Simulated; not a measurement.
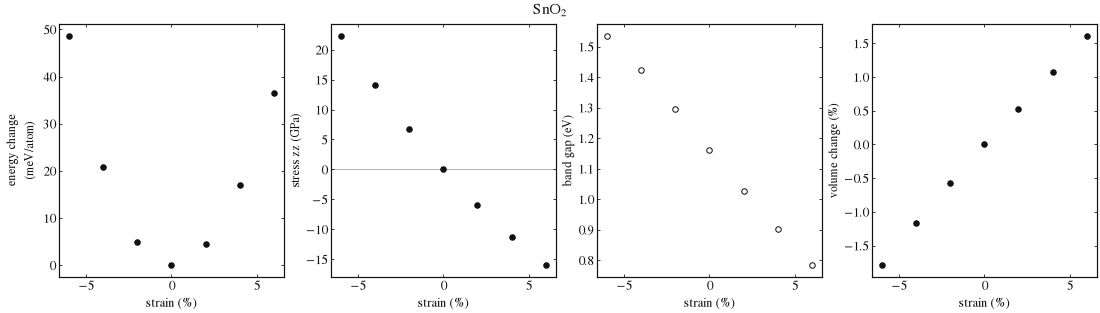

Plotted: energy change, stress zz, band gap and volume change against strain for SnO₂, space group P4_2/mnm (No. 136).

Structure:
```xyz
6
Lattice="4.7213 0.0000 0.0000 0.0000 4.7242 0.0000 0.0000 0.0000 3.1900" Properties=species:S:1:pos:R:3 pbc="T T T"
Sn    2.3606    2.3621    1.5950
Sn    0.0000    0.0000    0.0000
O     1.4427    1.4483    0.0000
O     3.8033    0.9138    1.5950
O     0.9180    3.8104    1.5950
O     3.2786    3.2759    0.0000
```

Calculation: energy, stress and cell of a relaxed crystal along a series of strains, atoms and what the cell freedom names relaxed within the symmetry; stress is positive in compression; plane waves with PAW datasets, Γ-centred k mesh; energies extrapolated to zero smearing. Level: LDA, no spin polarisation.

- wave cutoff: 420 eV
- k mesh: 6×6×8
- occupations: Gaussian
- smearing width: 0.02 eV
- strain kind: uniaxial along c
- cell freedom: lengths a and b free, angles held

Question: Does the undistorted structure sit at the bottom of the curve?

Answer: Yes: the energy rises on both sides of the starting structure, which is therefore a minimum along this path.

Question: How does the stress zz vary with strain?

Answer: It falls from 22.31 GPa at strain −6 % to −15.98 GPa at 6 %, and changes sign near 0 %.

Question: How does the band gap respond?

Answer: It stays open and runs from 1.535 eV at strain −6 % to 0.784 eV at 6 %.

Wall-clock times with 6 atoms in the input: LDA single point, 18 s; LDA cell relaxation (6 runs), 2 to 2.7 min each. They ran on one thread of Intel Xeon at 2.5 GHz (Skylake/Cascade Lake). Launch command: `dft run input.yaml --threads 1 --pin off --max-ram 2560MiB --backend cpu --events-out ev --progress --plain --runs-dir out`. This isn't a like-for-like benchmark. The hosts were shared with other jobs. The program was a development build.
